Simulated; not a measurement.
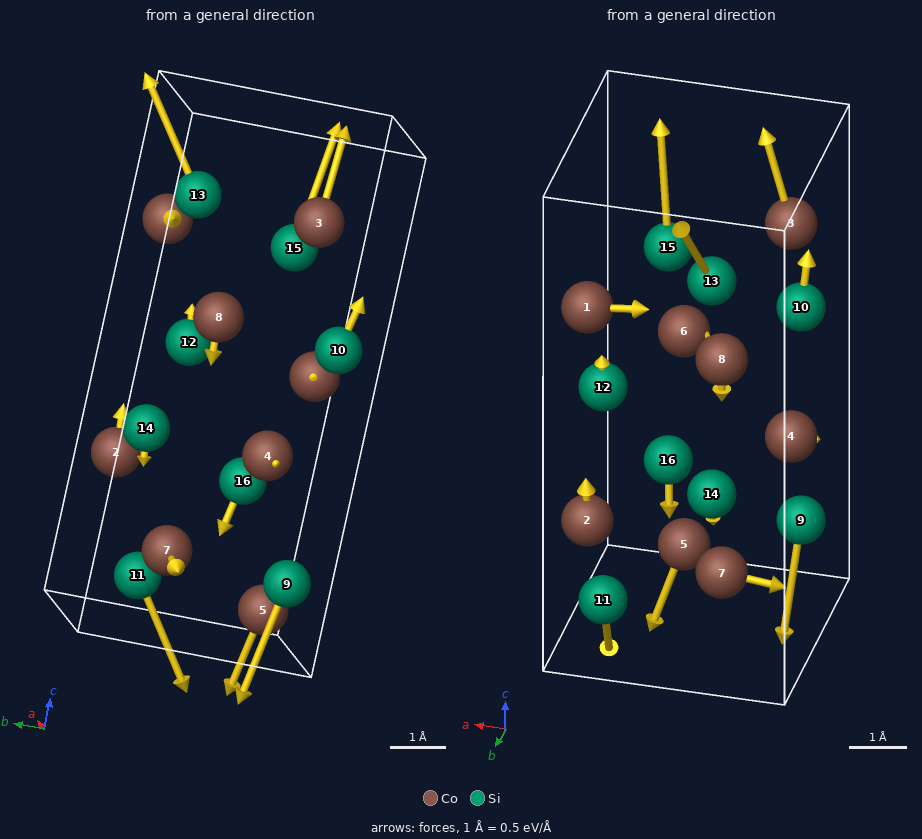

The crystal in a spheres-only representation, seen from two general directions. The parallelepiped is the simulation cell. The arrows are the computed forces on the atoms.

System: CoSi. Run with DFT PBE, scalar-relativistic, plane waves, PAW and these settings: an energy cutoff of 420 eV, k-points on a 9×9×5 grid, Gaussian smearing of 0.15 eV, no spin polarisation (a spin-restricted run, not always the ground state).

> Is this an equilibrium geometry?

No. The atoms still feel forces of up to about 1 eV/Å, far above a usual threshold of 0.01 to 0.03 eV/Å.

> Which atom is furthest from force balance?

Si9, Si11, Si13 and Si15, about 1 eV/Å.

It goes back to a structure as deposited in the Crystallography Open Database. The crystal was then opened or pressed together across a cut. The program was used for an electronic-structure calculation on it.

Cost: the PBE single point behind this (16 atoms in its input) took 67 s on 2 threads of Intel Xeon 6975P-C (Granite Rapids), with a peak memory of 1.7 GiB. The host was shared with other jobs. The program was a development build.
